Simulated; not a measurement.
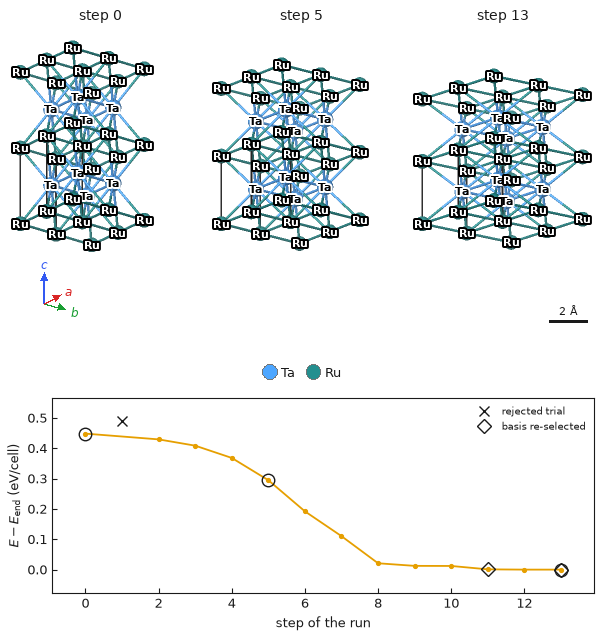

Frames of a relaxation of a crystal of TaRu (built on the database type) (coarse preliminary run), marked on the history of the run. The picture is a ball-and-stick view of the cell of the calculation, repeated 2 × 2 × 2 with one cell outlined, seen from a free direction.

Case: structure listed in a database for this formula (Cmmm, No. 65).

Level of theory: DFT r2SCAN, scalar-relativistic, plane waves, PAW. Settings: plane-wave cutoff 500 eV; k-point mesh 6 × 6 × 4; occupations gaussian; smearing width 0.1 eV; no spin polarisation; cell and atoms relaxed; force threshold 0.04 eV/Å; at most 70 steps.

### Describe the path.

The energy falls by 0.448 eV per cell of the calculation in 10 accepted moves (13 points after the start). All forces vanish by symmetry, so only the cell relaxes. The pressure goes from −4.94 to 0.03 GPa. The line search rejected the trial step at point 1 of the run, counted from 0. The SCF was repeated twice at an unchanged geometry on a basis and grid sized afresh for the cell, which shifted the energy by 11.2 meV per cell of the calculation at most. The atoms keep their places relative to the cell (all moves are under 0.005 Å). Cell: a = b 2.867 → 3.029 Å (+5.6 %), c 4.162 → 3.427 Å (−17.7 %), γ 109.5° → 90.1°. Volume −2.5 %. Among the contacts that change: Ta–Ta 3.308 → 4.280 Å, Ru–Ta 3.133 → 2.744 Å, Ta–Ta 2.867 → 3.029 Å, Ru–Ru 2.867 → 3.029 Å. The space group (tolerance 0.01 Å) goes from Cmmm (No. 65) to P4/mmm (No. 123). Energy changes below include the shifts from bases selected anew. From step 0 to 5: volume −5.1 %, energy −0.154 eV per cell of the calculation. From step 5 to 13: volume +2.7 %, energy −0.295 eV per cell of the calculation.

Limits of the set-up: the k-point mesh may be coarse for a cell with partly filled bands.

A run of the r2SCAN cell relaxation behind this (2 atoms in its input) needed 59 s (wall time) on one thread of Arm Neoverse V2, with a peak memory of 0.4 GiB. Command: `dft run input.yaml --threads 1 --pin off --max-ram 3072MiB --backend cpu --events-out ev --progress --plain --runs-dir out`. The host was shared, so the time is rough. The program was a development build.
